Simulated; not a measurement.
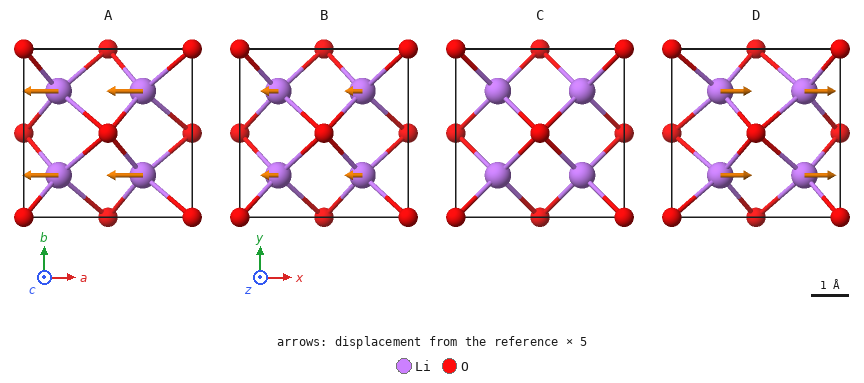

Frames of a one-coordinate scan of solid Li₂O (Fm-3m). A ball-and-stick model of the conventional cell (4 times the calculation's cell), seen along the c axis. Orange arrows: displacements from the reference. Lengths and directions refer to the drawn axes.

Level of theory: DFT r2SCAN, scalar-relativistic, plane waves, PAW. Set-up: plane-wave cutoff 500 eV; k-point mesh 8 × 8 × 8; occupations gaussian; smearing width 0.05 eV; no spin polarisation. Energies (free energies at the smearing named) are counted from the cell as listed in its source, which wasn't relaxed.

Which coordinate changes from frame to frame?

Answer. The whole Li sublattice is shifted rigidly, along Cartesian [1 0 0], all else fixed. In the frames the displacement is −0.20 Å (A), −0.10 Å (B), 0.00 Å (C), 0.175 Å (D). Their energies are 102.1 meV/cell, 25.7 meV/cell, 0.0 meV/cell, 78.4 meV/cell.

Time and hardware: 9 of the runs behind this (r2SCAN single point; inputs of 3 atoms) took 1.5 to 4.1 s of wall time each (median 3.2 s), on one thread of Arm Neoverse V1. The hosts were shared, so the times are rough. The program was a development build.
